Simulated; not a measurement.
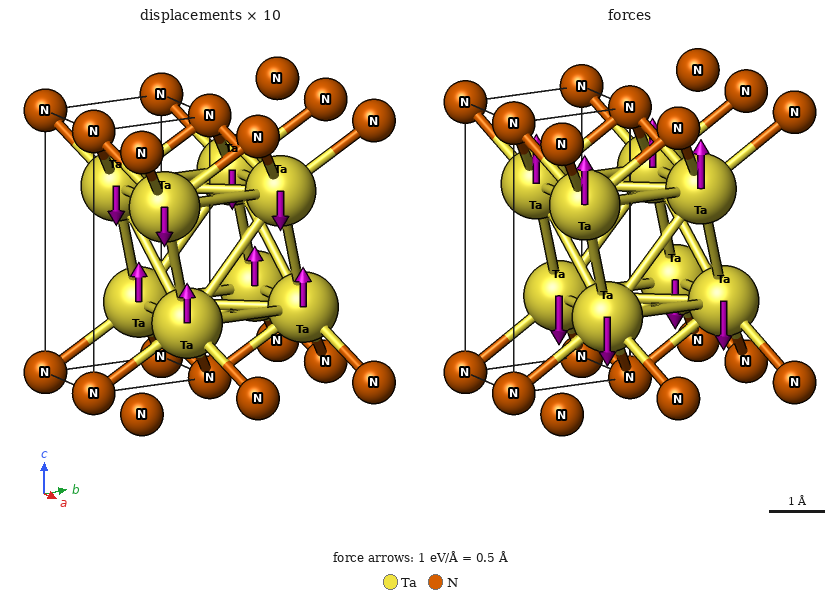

Left: a symmetric starting cell of Ta$_{2}$N, with purple arrows for the displacements applied to it (without the part that the change of the cell carries along). Right: the displaced structure with the computed forces. Besides, the cell is strained by +3.2 % along c and +0.2 % across it (volume +3.6 %). A ball-and-stick model of the cell of the calculation, repeated 2 × 2 × 1 with one cell outlined, seen slightly off an axis.

Computed with an electronic-structure code, DFT PBE, scalar-relativistic, plane waves, PAW. (plane-wave cutoff 420 eV; k-point mesh 15 × 15 × 10; occupations gaussian; smearing width 0.1 eV; no spin polarisation)

Where do the forces point?

The Ta atoms are displaced by 0.08 Å relative to the cell. No relaxation follows. The starting cell wasn't computed here and needn't be at equilibrium, so the pressure needn't be due to the change alone. Near-neighbour distances before and after: Ta–Ta 3.063 → 3.255 Å, N–Ta 2.184 → 2.254 Å, Ta–Ta 2.990 → 2.932 Å, Ta–Ta 3.113 → 3.119 Å. The space group stays P-3m1 (No. 164). The pressure is −11.7 GPa (not all of it need come from the change, since the unchanged cell can be under pressure at this level too). The principal stresses (compression positive) are −12.4 GPa along c and −11.3 GPa across it. The largest forces, 1.9 eV/Å, act on 2 Ta atoms of the calculation's cell. The forces point straight back along the displacements (cosine −1.00).

Run time: the PBE single point behind this (3 atoms in its input) took 12 s of wall time on one thread (processor not recorded). The program was a development build.
